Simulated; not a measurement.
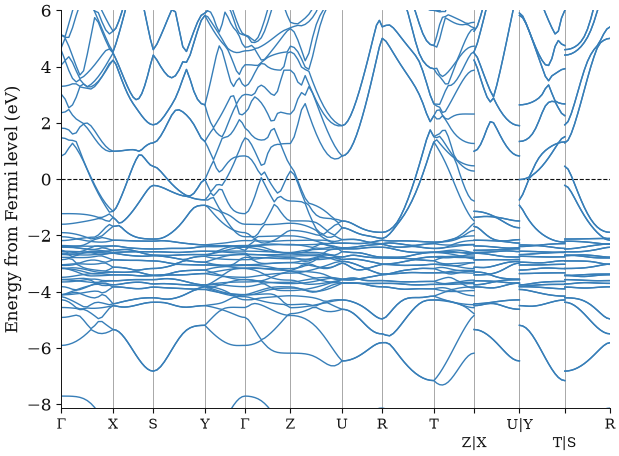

Band structure. Energies are counted from the Fermi level.

Which Bravais lattice do the labels of the path belong to?

A primitive orthorhombic lattice: the path Γ–X–S–Y–Γ–Z–U–R–T–Z|X–U|Y–T|S–R runs through the special points of its Brillouin zone.

Structure: Cu3Sn, space group Pmmn, 8 atoms in the cell; a = 4.31 Å, b = 5.54 Å, c = 4.90 Å, α = 90.00°, β = 90.00°, γ = 90.00°.

Level of theory: DFT PBE, scalar-relativistic, plane waves, PAW, no spin polarisation, 10×8×8 k mesh, 420 eV cutoff.

Does this material conduct, going by its bands?

A metal: 4 bands cross the Fermi level along this path.

Which levels at T lie nearest to the Fermi level?

At T the nearest levels lie 2.24 eV below and 1.32 eV above the Fermi level.

On which lines of the path do bands cross the Fermi level?

Bands cross the Fermi level on Γ–X, X–S, S–Y, Y–Γ, Γ–Z, Z–U, R–T, T–Z, Y–T and S–R, and not on U–R and X–U.

Time and hardware: the PBE single point behind this (8 atoms in its input) took 2.9 min of wall time on one thread of Intel Xeon 6975P-C (Granite Rapids), with a peak memory of 1.8 GiB. The host was shared, so the time is rough. The program was a development build.
